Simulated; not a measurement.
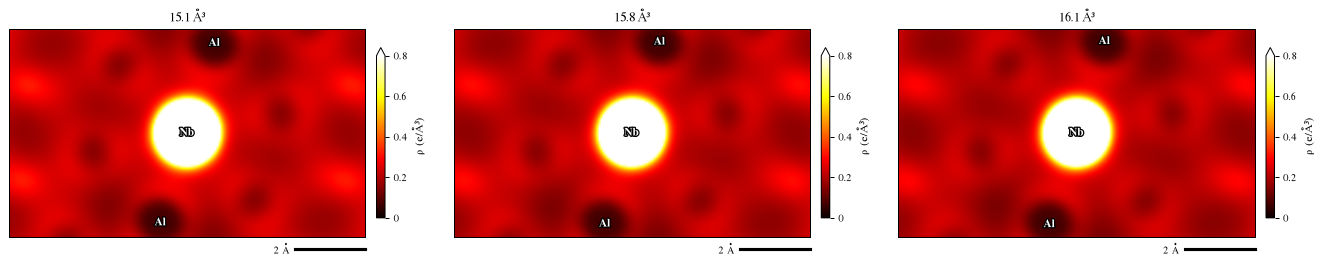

NbAl$_{3}$. The valence electron density of cells scaled evenly to different volumes (given per atom above each panel), on the (111) plane of each (indices in the axes of the cell below), at one length scale and on one colour scale.

A structure from a database of computed crystals, not necessarily the ambient phase.

The calculation used an electronic-structure code, Kohn-Sham DFT of a periodic cell, LDA, built-in PAW.

The largest cell:

```
Nb Al
1.0
    -1.92968    1.92968    4.32088
     1.92968   -1.92968    4.32088
     1.92968    1.92968   -4.32088
Nb Al
1 3
Direct
  0.00000 0.00000 0.00000
  0.25000 0.75000 0.50000
  0.75000 0.25000 0.50000
  0.50000 0.50000 0.00000
```

| volume (Å³/atom) | Nb–Al contact in the plane (Å) | ρ at its midpoint (e/Å³) | pressure (GPa) | 
| --- | --- | --- | --- |
| 15.14 | 2.674 | 0.309 | 1.5 | 
| 15.46 | 2.693 | ? | ? | 
| 15.77 | 2.711 | 0.293 | −4.0 | 
| 16.09 | 2.729 | 0.285 | −6.3 | 

Question: What values belong in the row with question marks?

Answer: Over the known rows ln ρ falls by 1.47 per Å of Nb–Al distance (a least-squares line), which gives 0.301 e/Å³ at 2.693 Å; the calculation gives 0.300 e/Å³. For the pressure, a straight line in volume between the neighbouring rows gives −1.3 GPa; the calculation gives −1.4.

Run times: 4 timed runs behind this (LDA single point; inputs of 4 atoms) took 6.5 to 7.3 s of wall time each, on one thread of Intel Xeon at 2.3 GHz. Launch command: `dft run input.yaml --threads 1 --pin off --max-ram 3584MiB --backend cpu --events-out ev --progress --plain --runs-dir out`. The hosts were shared, so the times are rough. The program was a development build.
